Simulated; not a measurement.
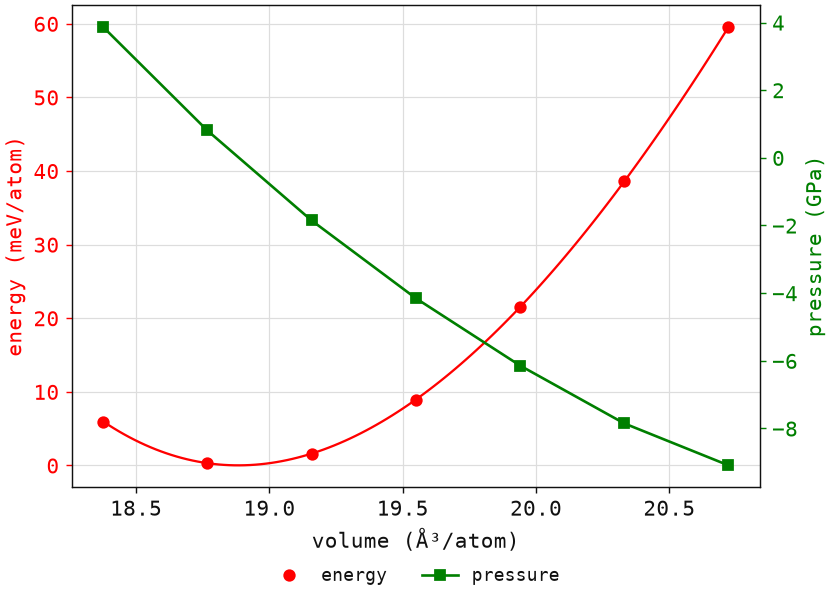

The figure shows the energy and pressure against volume for Au, space group P-1 (No. 2).

Cell as given: a = 2.815 Å, b = 2.820 Å, c = 5.191 Å, α = 103.14°, β = 102.66°, γ = 90.26°; 2 atoms.

Calculation: plane-wave DFT, no spin polarisation; energies at scaled volumes of the given cell, shape and fractions fixed, counted from the fit's minimum, third-order Birch-Murnaghan fit. Level: PBE0.

| setting | value |
| --- | --- |
| k mesh | 6×6×4 |
| occupations | Fermi–Dirac |
| smearing width | 0.05 eV |
| potentials | built-in PAW |
| wave cutoff | 420 eV |
| density cutoff | 1680 eV |

> What equilibrium volume and bulk modulus follow from the curve?

A third-order Birch–Murnaghan fit gives V0 = 18.88 Å³/atom, B0 = 132 GPa and B′ = 5.9.

> How does the pressure vary with volume?

It falls from 3.87 GPa at volume 18.38 Å³/atom to −9.09 GPa at 20.72 Å³/atom, and changes sign near 18.89 Å³/atom.

Keep in mind: coarse k mesh; spin-orbit coupling left out, heavy elements; shape and atomic fractions are frozen while scaling, which makes layered, chain and framework solids too stiff.

Timing: the PBE0 equation of state behind this (2 atoms in its input) took 6.1 min (wall time) on 2 threads of AMD EPYC 7R13 (Zen 3). The host was shared, so the time is rough. The program was a development build.
